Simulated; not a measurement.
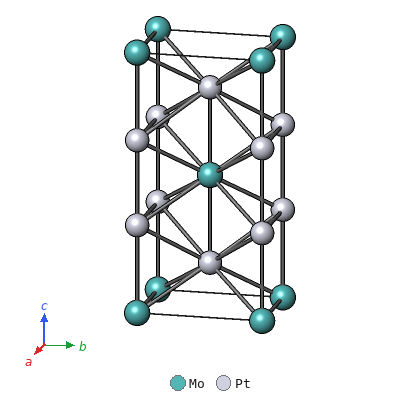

MoPt2, space group Immm (No. 71), a = 2.778 Å, b = 3.974 Å, c = 8.361 Å, α = 90.00°, β = 90.00°, γ = 90.00°. Source: a calculation's input that goes back to an entry of the Crystallography Open Database (an earlier step may have relaxed or displaced it). Forms under 0.4 % of the area are left out.

### Estimate the growth shape by the BFDH rule (face distance proportional to 1/d, absences counted).

The forms computed, by share of the surface:

| form | faces | d (Å) | share of area (%) |
| --- | --- | --- | --- |
| {011} | 4 | 3.589 | 41.5 |
| {002} | 2 | 4.180 | 28.7 |
| {101} | 4 | 2.637 | 25.9 |
| {110} | 4 | 2.277 | 3.8 |

Widths along a, b and c stand as 1.00 : 0.77 : 0.60.

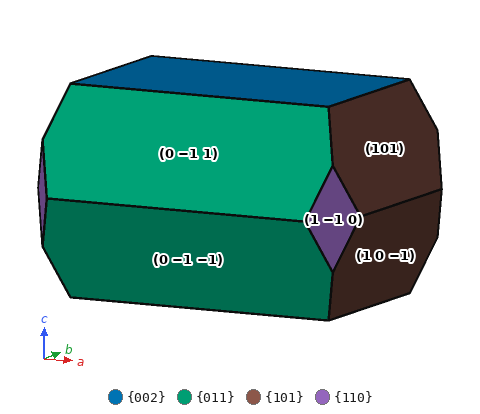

The computed shape, faces indexed. The rule is geometric and ignores bonding and growth conditions.

The PBE single point behind this (3 atoms in its input) took 36 s of wall time on one thread of Arm Neoverse V2, with a peak memory of 0.65 GiB. The host was shared with other jobs. The program was a development build.
